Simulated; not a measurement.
# In2Ni3Se2 (R-3m): further runs

The runs below take In2Ni3Se2 through single point, with PBE.

Program: an electronic-structure code. These are calculated values, not measurements. Logs are shortened: lines on timing, memory, paths and dates and some standing lists are left out, and cuts for length are marked.

### 1 Starting point

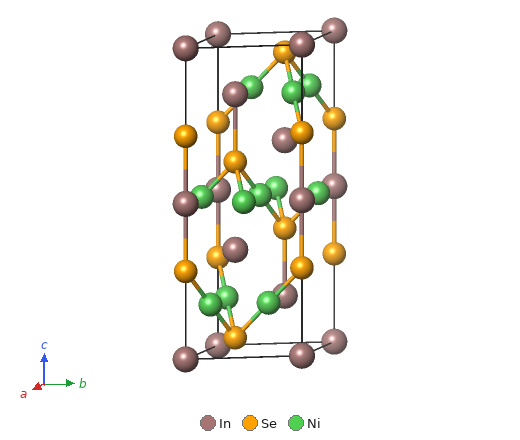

The structure, seen slightly off an axis (indium brown, selenium orange, nickel green).

The cell comes from a database or a generator and needn't be the stable form of this composition.

### 2 Single point, PBE

input.yaml reads:

```yaml
crystal:
  lattice:
    - [2.7100825649, 1.5646668984, 4.7174557328]
    - [-2.7100825649, 1.5646668984, 4.7174557328]
    - [0.0, -3.1293337967, 4.7174557328]
  atoms:
    - { symbol: In, position: [0.5, 0.5, 0.5] }
    - { symbol: In, position: [0.0, 0.0, 0.0] }
    - { symbol: Se, position: [0.71720852, 0.71720852, 0.71720852] }
    - { symbol: Se, position: [0.28279148, 0.28279148, 0.28279148] }
    - { symbol: Ni, position: [0.5, 0.0, 0.0] }
    - { symbol: Ni, position: [0.0, 0.5, 0.0] }
    - { symbol: Ni, position: [0.0, 0.0, 0.5] }
hamiltonian:
  xc: pbe
  pseudopotentials: { kind: paw }
kpoints:
  mp_grid: { grid: [6, 6, 6] }
scf:
  occupations: { method: fermi_dirac, width: 0.05 }
output:
  forces: true
  stress: true
  eigenvalues: true
```

Potentials or basis: built-in PAW.

Started as:

```bash
$ dft run input.yaml --threads 4 --pin off --max-ram 11264MiB --backend cpu --events-out ev --progress --plain --runs-dir out
```

What it wrote:

```text
Warning: RAYON_NUM_THREADS=4 ignored (pool sized by the plan → 4); use --threads N
Engine: dft, x86_64-unknown-linux-gnu
Pseudopotentials: kind: paw
Pseudopotential: In, paw, valence charge 13, recommended cutoff 420 eV (normal), In.paw
Pseudopotential: Se, paw, valence charge 16, recommended cutoff 420 eV (normal), Se.paw
Pseudopotential: Ni, paw, valence charge 18, recommended cutoff 420 eV (normal), Ni.paw
Functional definition: PBE
  parameter kappa = 0.804
  parameter beta = 0.06672455060314922
  exchange = pbe_x(kappa = kappa, mu = beta*pi^2/3)
  correlation = pbe_c(beta = beta)
Crystal: 7 atoms, lattice volume = 120.023 Å³
Basis set: ecut = 420 eV, 2343 PW (Γ), exchange–correlation on 80×80×80 points (8 copies of the dense FFT grid, shifted against one another)
Bands: 68, of which v1, the nominal top of the filled ones, is band 56 counted from 1 (55 counted from 0)
Symmetry: 12 space group operations
Space group: R-3m (ITA 166), of the structure as read, at distance tolerance 4.9e-5 Å
k-points: 32 of 216
Non-local potential: In, projectors of the file, l = 0: 2, l = 1: 2, l = 2: 2, l = 3: 2
Non-local potential: Se, projectors of the file, l = 0: 2, l = 1: 2, l = 2: 3, l = 3: 1
Non-local potential: Ni, projectors of the file, l = 0: 3, l = 1: 2, l = 2: 3, l = 3: 1
PAW form: soft (Blöchl's): semilocal exchange-correlation on the pseudo side does not see the compensation charge
PAW one-centre angular grid: In, 590 points (default); XC on 64 Gauss nodes
PAW one-centre angular grid: Se, 590 points (default); XC on 64 Gauss nodes
PAW one-centre angular grid: Ni, 590 points (default); XC on 64 Gauss nodes
Initial density: superposition of atomic densities (neutral atoms: chi_scale 0, normalization atom), corrected by the library's trained network
Initial wavefunctions: pseudopotential atomic-orbital guess
Functional: x = pbe(κ = 0.804, μ = 0.2195149727645171), c = pbe(β = 0.06672455060314922)
SCF iter   1: F=—  HF=-39655.195666 eV  |F-HF|=—  |Δ(HF+E_count)|=         —  Δρ=4.51e-3  dr2=1.19e-2  ethr=1.77e-3  ⟨swp⟩=5.9  Hψ=7908  notcnv=0  defer=8
preconditioner: auto → Kerker (q_TF=auto, 2.697 Å⁻¹)  [metal: Δε(μ)=0.015 eV  Ē_g=11.375 eV  σ=0.050 eV  W_gap=0.08  n_scr=46 (ndim 8)  ℏωp=27.9 eV  f_vac=0.000  D(μ)=4.55/eV (n_scr^D=32)]
SCF iter   2: F=—  HF=-39655.193099 eV  |F-HF|=—  |Δ(HF+E_count)|=   2.57e-3  Δρ=1.95e-3  dr2=4.11e-3  ethr=1.06e-5  ⟨swp⟩=2.0  Hψ=3906  notcnv=0  defer=79
SCF iter   3: F=—  HF=-39655.192263 eV  |F-HF|=—  |Δ(HF+E_count)|=   8.36e-4  Δρ=4.63e-4  dr2=6.15e-4  ethr=3.67e-6  ⟨swp⟩=1.8  Hψ=2301  notcnv=0  defer=79
SCF iter   4: F=—  HF=-39655.192114 eV  |F-HF|=—  |Δ(HF+E_count)|=   1.49e-4  Δρ=1.42e-4  dr2=5.99e-5  ethr=5.49e-7  ⟨swp⟩=2.0  Hψ=2810  notcnv=0  defer=79
SCF iter   5: F=—  HF=-39655.192095 eV  |F-HF|=—  |Δ(HF+E_count)|=   1.92e-5  Δρ=1.18e-4  dr2=1.72e-5  ethr=5.35e-8  ⟨swp⟩=2.0  Hψ=3478  notcnv=0  defer=79
SCF iter   6: F=—  HF=-39655.192091 eV  |F-HF|=—  |Δ(HF+E_count)|=   3.74e-6  Δρ=2.37e-5  dr2=1.16e-6  ethr=1.54e-8  ⟨swp⟩=2.0  Hψ=3405  notcnv=0  defer=79
SCF iter   7: F=—  HF=-39655.192091 eV  |F-HF|=—  |Δ(HF+E_count)|=   7.50e-8  Δρ=1.39e-5  dr2=1.91e-7  ethr=1.03e-9  ⟨swp⟩=2.0  Hψ=3132  notcnv=0  defer=79
SCF iter   8: F=-39655.192091 eV  HF=-39655.192091 eV  |F-HF|=3.67e-8  |Δ(HF+E_count)|=   1.78e-8  Δρ=5.01e-6  dr2=3.61e-8  ethr=8.93e-11  ⟨swp⟩=8.8  Hψ=9883  notcnv=0
SCF 1 converged in 8 iterations: F = -39655.192091 eV  dr2 = 3.61e-8
SCF converged after 8 iterations
Free energy (F): -39655.192091 eV
Harris-Foulkes:  -39655.192091 eV  (|F-HF|=3.67e-8)
Internal energy: -39655.156114 eV  (E = F + TS)
E sigma→0 (E₀):  -39655.174102 eV
Entropy (-TS):   -0.035977 eV (-5.140 meV/atom)
Fermi energy:    13.441888 eV
--- Per-component energies (eV) ---
  E_band       = -1699.227380
  E_kinetic    = 1579.077292
  E_local      = -20007.938575  (includes V_loc(G=0)·N_el)
  E_nonlocal   = 1465.652518
  E_hartree    = 8879.929915
  E_xc         = -895.346205
  E_vxc        = -725.684970  (∫ρ·V_xc dr)
  E_paw        = -17035.440997  (= ΣΔE_a)
  E_vpaw       = -1770.166370  (= ΣTr[D̂ρ^β])
  E_aug_tail   = 0.000464  (compensation charges beyond the density's cutoff)
  E_ewald      = -13641.090526
  E_smearing   = -0.035977  (= −TS)
  E_closure    = 0.000000  (closes the sum)
  Σ components = -39655.192091   (vs F -39655.192091, Δ=0.00e0)
--- Forces (eV/Å), atoms counted from 1 ---
  atom   1  In    -0.00000000    -0.00000000     0.00000000
  atom   2  In    -0.00000000    -0.00000000     0.00000000
  atom   3  Se     0.00000000    -0.00000000    -0.40190246
  atom   4  Se    -0.00000000     0.00000000     0.40190246
  atom   5  Ni     0.00000000     0.00000000     0.00000000
  atom   6  Ni     0.00000000     0.00000000     0.00000000
  atom   7  Ni    -0.00000000    -0.00000000     0.00000000
  max |Σ_I F_I| component: 1.01e-18 eV/Å
--- Stress (GPa, compression-positive) ---
        2.909582       0.000000       0.000000
        0.000000       2.909582       0.000000
        0.000000       0.000000       3.522232
  P = ⅓ Tr σ = 3.1138 GPa (31.138 kbar)
--- Band table (eV; the first three rows and the last of 32) ---
  k-point 0: bands = ["-89.7117", "-89.7063", "-89.7063", "-50.4613", "-50.4317", "-50.4317", "-49.9901", "-49.9847", "-49.9847", "-49.9579", "-49.9535", "-49.9535", "-34.9392", "-34.9392", "-34.9375", "-34.9375", "-34.9263", "-34.9263", "-34.9254", "-34.9254", "-34.9166", "-34.9163", "-1.5157", "-1.2062", "-1.2062", "-1.1560", "-1.1560", "-1.0768", "-1.0587", "-0.9901", "-0.9901", "-0.9536", "-0.9536", "0.1347", "6.7789", "7.5795", "8.0548", "8.0548", "8.8711", "9.3363", "10.0909", "10.0909", "10.8909", "10.8909", "11.1403", "11.5060", "11.5060", "11.6324", "11.8693", "11.8693", "11.9677", "11.9677", "12.0728", "12.3023", "12.3023", "12.8870", "13.1025", "13.1025", "13.6393", "13.8972", "17.0505", "17.0505", "18.5685", "18.5685", "18.7128", "21.6333", "23.4493", "23.4493"]
  k-point 1: bands = ["-89.7114", "-89.7066", "-89.7063", "-50.4594", "-50.4333", "-50.4316", "-49.9885", "-49.9840", "-49.9828", "-49.9594", "-49.9559", "-49.9539", "-34.9391", "-34.9391", "-34.9376", "-34.9376", "-34.9263", "-34.9263", "-34.9254", "-34.9254", "-34.9166", "-34.9163", "-1.4300", "-1.2307", "-1.2015", "-1.1502", "-1.1493", "-1.0693", "-1.0513", "-0.9889", "-0.9883", "-0.9593", "-0.9580", "0.0855", "6.6762", "7.6038", "7.8029", "8.0834", "8.7834", "9.2704", "9.7627", "10.2125", "10.8530", "10.9052", "11.0942", "11.3304", "11.5288", "11.5696", "11.6309", "11.7278", "11.9820", "12.0818", "12.0956", "12.3983", "12.5234", "13.0808", "13.3060", "13.4131", "14.0241", "14.7835", "17.2639", "17.4572", "17.6337", "18.7082", "18.7493", "21.1398", "22.8794", "22.9761"]
  k-point 2: bands = ["-89.7106", "-89.7075", "-89.7063", "-50.4548", "-50.4376", "-50.4315", "-49.9866", "-49.9798", "-49.9779", "-49.9640", "-49.9624", "-49.9544", "-34.9388", "-34.9388", "-34.9378", "-34.9378", "-34.9263", "-34.9261", "-34.9257", "-34.9255", "-34.9166", "-34.9163", "-1.3250", "-1.2392", "-1.1923", "-1.1355", "-1.1344", "-1.0897", "-1.0385", "-0.9899", "-0.9732", "-0.9631", "-0.8353", "-0.1074", "6.4998", "7.1558", "7.7357", "8.2066", "8.8993", "9.1659", "9.2769", "10.2083", "10.6765", "10.8923", "10.8999", "11.0733", "11.4399", "11.5065", "11.7002", "11.9915", "11.9943", "12.0572", "12.2159", "12.3156", "12.9476", "13.2864", "13.5418", "14.4092", "14.6347", "16.1827", "16.8235", "17.1604", "17.6006", "19.3572", "19.6580", "20.8141", "21.4107", "22.4314"]
  k-point 31: bands = ["-89.7117", "-89.7063", "-89.7063", "-50.4612", "-50.4317", "-50.4317", "-49.9901", "-49.9847", "-49.9847", "-49.9579", "-49.9535", "-49.9535", "-34.9384", "-34.9384", "-34.9381", "-34.9381", "-34.9264", "-34.9264", "-34.9254", "-34.9254", "-34.9167", "-34.9162", "-1.2681", "-1.2119", "-1.1913", "-1.1913", "-1.1143", "-1.1143", "-0.9937", "-0.9937", "-0.9878", "-0.9878", "-0.6636", "-0.3438", "5.7479", "7.5475", "8.3696", "8.3696", "8.9572", "8.9572", "9.2772", "10.0362", "10.7484", "10.8247", "10.8247", "11.0131", "11.0131", "11.1745", "11.8780", "11.8780", "12.0607", "12.2854", "12.2854", "12.8863", "13.3822", "13.3822", "13.9052", "13.9052", "15.4676", "16.7745", "17.1227", "17.3655", "17.3655", "19.0287", "19.3526", "19.3526", "20.1990", "20.1990"]
```

Run time: 7 s. Hardware: 4 threads of Intel Xeon Platinum 8175M at 2.50GHz (Skylake/Cascade Lake), shared host; peak memory 0.74 GiB.

Results:

```yaml
Free_energy: -39655.1921 eV
Pressure: 3.1 GPa
Largest_force: 0.402 eV/Å
Band_gap_on_the_k_mesh: none (metal or under the smearing width)
```

Forces in eV/Å, atoms in the order of the input:
```
In   0.000  0.000  0.000
In   0.000  0.000  0.000
Se   0.000  0.000 -0.402
Se   0.000  0.000  0.402
Ni   0.000  0.000  0.000
Ni   0.000  0.000  0.000
Ni   0.000  0.000  0.000
```

Levels at points of the mesh, in eV from the Fermi level:
| k point | band 54 | band 55 | band 56 | band 57 | band 58 | band 59 |
| --- | --- | --- | --- | --- | --- | --- |
| (0.00, 0.00, 0.00) | -1.14 | -1.14 | -0.55 | -0.34 | -0.34 | 0.20 |
| (0.00, 0.00, -0.50) | -1.18 | -0.25 | -0.08 | 0.83 | 0.83 | 1.91 |
| (0.00, -0.50, -0.50) | -0.89 | -0.83 | -0.59 | 0.96 | 1.09 | 2.36 |
| (-0.50, -0.50, -0.50) | -0.56 | -0.06 | -0.06 | 0.46 | 0.46 | 2.03 |

Caveat: the run has no spin polarisation, though such a crystal can be magnetic. With open d or f shells a metallic result of PBE can be an artefact of self-interaction; +U or a hybrid may open a gap.

### 3 Single point, PBE, collinear spin, ferromagnetic start

Changes to input.yaml since step 2:

```diff
@@ -10,5 +10,5 @@
     - { symbol: Se, position: [0.28279148, 0.28279148, 0.28279148] }
-    - { symbol: Ni, position: [0.5, 0.0, 0.0] }
-    - { symbol: Ni, position: [0.0, 0.5, 0.0] }
-    - { symbol: Ni, position: [0.0, 0.0, 0.5] }
+    - { symbol: Ni, position: [0.5, 0.0, 0.0], spin: 1.0 }
+    - { symbol: Ni, position: [0.0, 0.5, 0.0], spin: 1.0 }
+    - { symbol: Ni, position: [0.0, 0.0, 0.5], spin: 1.0 }
 hamiltonian:
@@ -16,2 +16,4 @@
   pseudopotentials: { kind: paw }
+magnetization:
+  spin_polarized: true
 kpoints:
```

Potentials or basis: built-in PAW.

Started as:

```bash
$ dft run input.yaml --threads 4 --pin off --max-ram 11264MiB --backend cpu --events-out ev --progress --plain --runs-dir out
```

It took 24 s on 4 threads of Intel Xeon Platinum 8175M at 2.50GHz (Skylake/Cascade Lake), shared host; peak memory 0.9 GiB.

The run converged. Its results:

```yaml
Free_energy: -39655.1921 eV
Pressure: 3.1 GPa
Largest_force: 0.402 eV/Å
Band_gap_on_the_k_mesh: none (metal or under the smearing width)
Net_moment: 0.00 μB per cell
Absolute_moment: 0.00 μB per cell
```

Forces on the atoms (eV/Å):
```
In   0.000  0.000  0.000
In   0.000  0.000  0.000
Se   0.000  0.000 -0.402
Se   0.000  0.000  0.402
Ni   0.000  0.000  0.000
Ni   0.000  0.000  0.000
Ni   0.000  0.000  0.000
```

Stress tensor (GPa, compression positive):
```
2.91 0.00 0.00
0.00 2.91 0.00
0.00 0.00 3.52
```

Levels at points of the mesh, in eV from the Fermi level:
Spin up:
| k point | band 54 | band 55 | band 56 | band 57 | band 58 | band 59 |
| --- | --- | --- | --- | --- | --- | --- |
| (0.00, 0.00, 0.00) | -1.14 | -1.14 | -0.55 | -0.34 | -0.34 | 0.20 |
| (0.00, 0.00, -0.50) | -1.18 | -0.25 | -0.08 | 0.83 | 0.83 | 1.91 |
| (0.00, -0.50, -0.50) | -0.89 | -0.83 | -0.59 | 0.96 | 1.09 | 2.36 |
| (-0.50, -0.50, -0.50) | -0.56 | -0.06 | -0.06 | 0.46 | 0.46 | 2.03 |
Spin down:
```tsv
k point	band 54	band 55	band 56	band 57	band 58	band 59
(0.00, 0.00, 0.00)	-1.14	-1.14	-0.55	-0.34	-0.34	0.20
(0.00, 0.00, -0.50)	-1.18	-0.25	-0.08	0.83	0.83	1.91
(0.00, -0.50, -0.50)	-0.89	-0.83	-0.59	0.96	1.09	2.36
(-0.50, -0.50, -0.50)	-0.56	-0.06	-0.06	0.46	0.46	2.03
```

Caveat: the starting moments weren't kept.
